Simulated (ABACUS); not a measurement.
System: BaTiO$_{3}$, space group Amm2, 5 atoms in the primitive cell.

```
Ba Ti O
1.0
     3.98550    0.00000    0.00000
     0.00000    2.83690    2.84515
     0.00000   -2.83690    2.84515
Ba Ti O
1 1 3
Direct
  0.00000 0.00000 0.00000
  0.50000 0.51240 0.51240
  0.50000 0.99184 0.50524
  0.50000 0.50524 0.99184
  0.00000 0.48740 0.48740
```

ABACUS 3.10.1; LDA, PseudoDojo NC SR 0.4.1 LDA stringent, no spin polarisation, no spin-orbit coupling, 1252 eV cutoff, Fermi-Dirac smearing of 0.05 eV.

Predict the main features of the band structure. The path is Γ–X–S–R–A–Z–Γ–Y–X1–A1–T–Y|Z–T.

The bands leave a gap. The gap along this path is 1.82 eV and indirect, from the valence-band top at T to the conduction-band bottom at Γ; the smallest direct gap is 2.01 eV, at Γ. At R the top valence band lies only 0.07 eV lower. The top valence level at T is a single band, not degenerate (spin aside). The next level lies only 0.01 eV lower. The top valence band spans 0.9 eV and the lowest conduction band 2.4 eV. The direct gaps are 3.69 eV at X, 3.69 eV at Y and 4.20 eV at A1.

The density is read from an earlier self-consistent run, whose mesh may be coarse. LDA, GGA and most meta-GGA functionals understate gaps. In reduced coordinates of the cell that was run, X is (0, 0.499, −0.499), S is (0, 0, −0.5), R is (−0.5, 0, −0.5), A is (−0.5, 0.499, −0.499), Z is (−0.5, 0, 0), Y is (0, −0.5, −0.5), X1 is (0, −0.499, −0.501), A1 is (−0.5, −0.499, −0.501) and T is (−0.5, −0.5, −0.5).

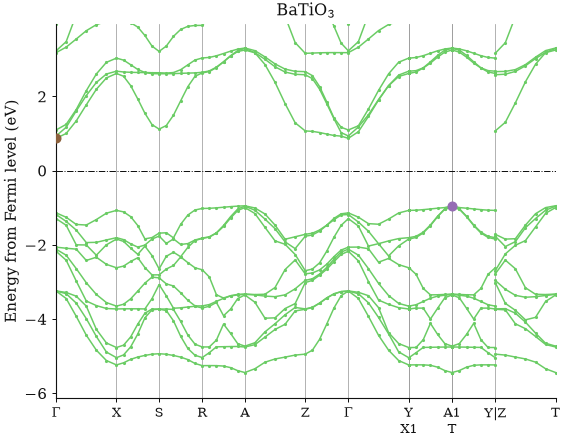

Band structure. Energies are counted from the Fermi level. The path has few k points, so lines between them are rough.

The ABACUS run behind this (5 atoms in its input, one SCF iteration) needed 19 s (wall time) on 4 MPI ranks of Intel Xeon Platinum 8488C (Sapphire Rapids). The command was `OMP_NUM_THREADS=1 mpirun -np 4 abacus > log`. The host was shared with other jobs.
